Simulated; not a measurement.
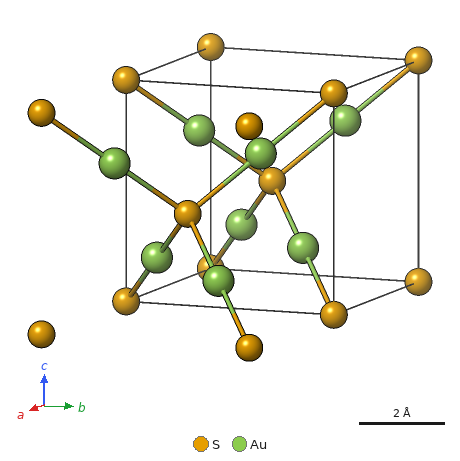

This is crystalline Au2S (built on the measured structure type) at its r2SCAN-relaxed geometry. The picture is a ball-and-stick view of the cell of the calculation, repeated 2 × 1 × 1 with one cell outlined, seen slightly off an axis.

These are results of DFT, HSE06, plane waves, PAW, not measurements. Set-up: plane-wave cutoff 420 eV; k-point mesh 4 × 4 × 4; occupations fixed; no spin polarisation.

The variant: The cell is strained by +4.2 % along c and none across it (volume +4.1 %). The atoms were relaxed with r2SCAN under that strain, and this is a single point on that geometry.

Q: What does the calculation give for the changed structure?

A: Among the bonded contacts that change: Au–S 2.286 → 2.318 Å. The space group (tolerance 0.01 Å) goes from Pn-3m (No. 224) to P4_2/nnm (No. 134). Energy change: +2.9 meV per atom. Pressure: 1.2 GPa before, −1.7 GPa after. The principal stresses (compression positive) are −2.0 GPa along c and −1.6 GPa across it. All forces vanish by symmetry.

The changed structure in the same view:

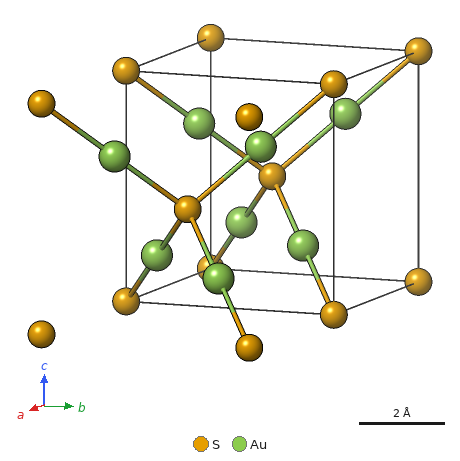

Of two timed runs behind this (HSE06 single point; inputs of 6 atoms), the shorter took 1.8 min of wall time and the longer 2.2 min, on 4 threads of Arm Neoverse N1. Launch command: `dft run input.yaml --threads 4 --pin off --max-ram 4608MiB --backend cpu --events-out ev --progress --plain --runs-dir out`. The hosts were shared, so the times are rough. The program was a development build.
